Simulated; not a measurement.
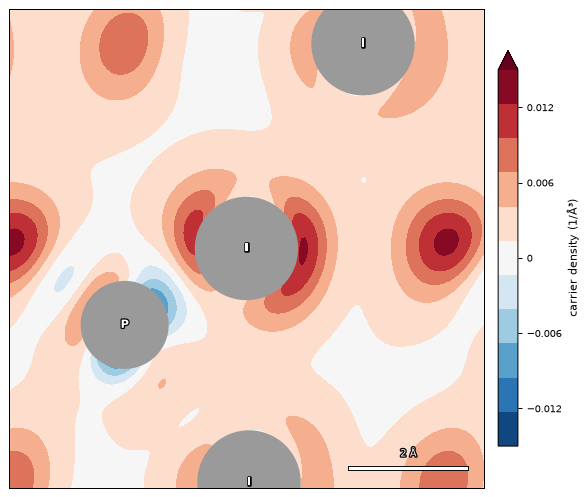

The picture shows: PI2. Where the hole sits when 0.25 electron is taken from the 6-atom cell of the calculation (uniform compensating background, atoms fixed); the change of density for each carrier, counted positive where the carrier is: a map on the (111) plane of the conventional cell, with grey discs over the atomic cores. Cores are masked to 0.8 Å (P) and 0.9 Å (I).

Space group P-1.

All numbers below come from an electronic-structure code, DFT PBE, scalar-relativistic, plane waves, PAW.

The plotted fields are those of the smooth pseudo-waves, so they aren't physical inside the PAW spheres.

```yaml
crystal:
  lattice:
    - [4.46100, 0.00000, 0.00000]
    - [1.00711, 6.97163, 0.00000]
    - [2.04331, 0.89790, 6.99874]
  atoms:
    - { symbol: P, position: [0.60700, 0.13950, 0.96280] }
    - { symbol: P, position: [0.39300, 0.86050, 0.03720] }
    - { symbol: I, position: [0.44239, 0.22834, 0.66245] }
    - { symbol: I, position: [0.55761, 0.77166, 0.33755] }
    - { symbol: I, position: [0.18239, 0.30850, 0.19424] }
    - { symbol: I, position: [0.81761, 0.69150, 0.80576] }
```

Question: Describe the change of density.

Answer: Summed over atomic cells sized by the Bader volumes, the hole divides as I about 75 % and P about 25 %; these cells fill 20 % (P) and 80 % (I) of the volume. Over the whole cell, outside the cores, it is densest at the edge of the masked core of P. The counter-flow of charge adds up to under 0.1 e for each carrier. These are shares of the net change, screening included; the states that take the carrier can be more concentrated.

Of two timed runs behind this (inputs of 6 atoms), the shorter needed 36 s of wall time and the longer 37 s, on 2 threads of Arm Neoverse V2. Launch command: `dft run input.yaml --threads 2 --pin off --max-ram 4096MiB --backend cpu --events-out ev --progress --plain --runs-dir out`. The hosts were shared, and the program was a development build.
